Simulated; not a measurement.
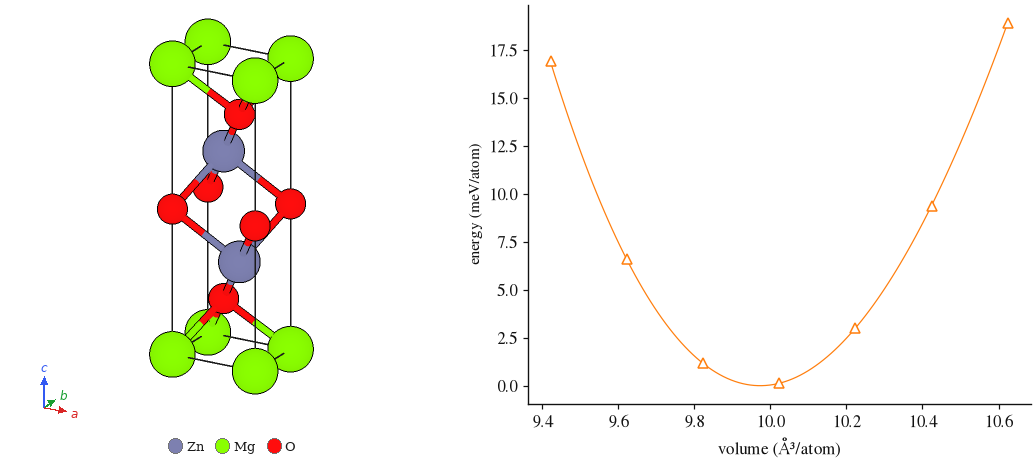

Plotted: energy against volume for MgZn₂O₃, space group P-3m1 (No. 164). The conventional cell is drawn beside the plot.

The given structure:
```
Zn Mg O
1.0
     3.05260    0.00000    0.00000
    -1.52630    2.64363    0.00000
     0.00000    0.00000    7.45204
Zn Mg O
2 1 3
Direct
  0.66667 0.33333 0.33158
  0.33333 0.66667 0.66842
  0.00000 0.00000 0.00000
  0.00000 0.00000 0.50000
  0.66667 0.33333 0.83930
  0.33333 0.66667 0.16070
```

Method: plane-wave DFT, no spin polarisation; energies at scaled volumes of the given cell, shape and fractions fixed, counted from the fit's minimum, third-order Birch-Murnaghan fit. Level: PBE.

```tsv
setting	value
k mesh	10×10×4
occupations	Fermi–Dirac
smearing width	0.05 eV
potentials	built-in PAW
wave cutoff	420 eV
density cutoff	1680 eV
```

From this curve and the settings, what does the calculation give for the pressure at the same points?

The pressure falls from 10.33 GPa at volume 9.42 Å³/atom to −8.80 GPa at 10.62 Å³/atom, and changes sign near 9.98 Å³/atom.

| volume (Å³/atom) | pressure (GPa) |
| --- | --- |
| 9.42 | 10.33 |
| 9.62 | 6.22 |
| 9.82 | 2.53 |
| 10.02 | −0.78 |
| 10.22 | −3.74 |
| 10.42 | −6.41 |
| 10.62 | −8.80 |

Keep in mind: the atomic fractions, and in a volume scan the shape, are frozen while scaling, which makes layered, chain and framework solids too stiff.

Time and hardware: the PBE equation of state behind this (6 atoms in its input) took 11 s of wall time on 2 threads of AMD EPYC 9B14 (Zen 4). The host was shared, so the time is rough. The program was a development build.
